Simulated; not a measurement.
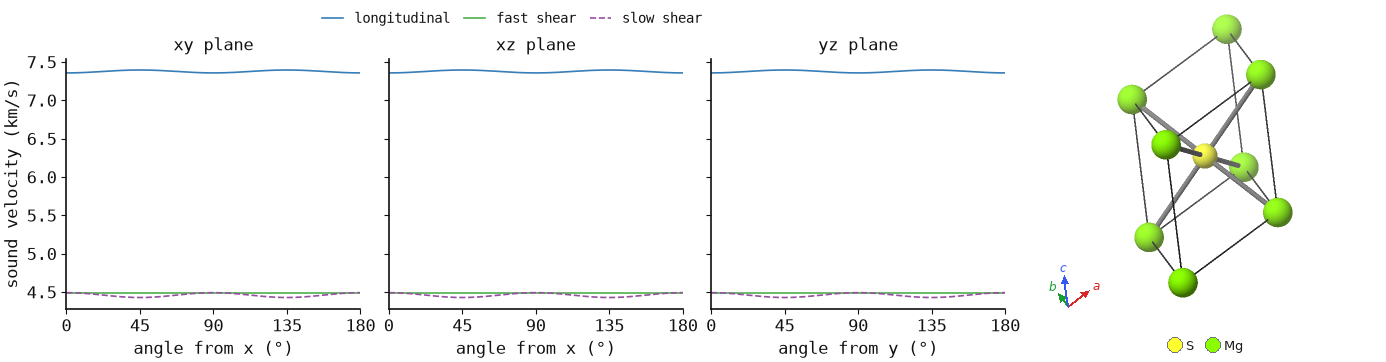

The plot gives the computed sound velocities against the direction of travel in the xy, xz and yz planes, from the elastic constants and the density for MgS, space group Fm-3m (No. 225). The cell is drawn beside the plot.

Structure:
```yaml
crystal:
  lattice:
    - [0.00000, 2.60165, 2.60165]
    - [2.60165, 0.00000, 2.60165]
    - [2.60165, 2.60165, 0.00000]
  atoms:
    - { symbol: S, position: [0.50000, 0.50000, 0.50000] }
    - { symbol: Mg, position: [0.00000, 0.00000, 0.00000] }
```

Computed with an electronic-structure code: plane-wave DFT, no spin polarisation; elastic constants in Voigt order on the axes of the given cell. Level: PBEsol.

k mesh 7×7×7; occupations fixed; potentials built-in PAW; wave cutoff 420 eV; density cutoff 1680 eV; program settings xc grid level 2, xc grid task forces.

Question: How fast does sound travel along the Cartesian axes?

Answer: Along x the longitudinal wave runs at 7.36 km/s and the transverse ones at 4.49 and 4.49 km/s, the same along y and z; along x + y they run at 7.39, 4.49 and 4.43 km/s (density 2.66 g/cm³).

Timing: the PBEsol elastic-constant run behind this (2 atoms in its input) took 2.9 s of wall time on 2 threads of Arm Neoverse V2, with a peak memory of 0.3 GiB. Command: `dft run input.yaml --threads 2 --pin off --max-ram 5632MiB --backend cpu --events-out ev --progress --plain --runs-dir out`. The host was shared, so the time is rough. The program was a development build.
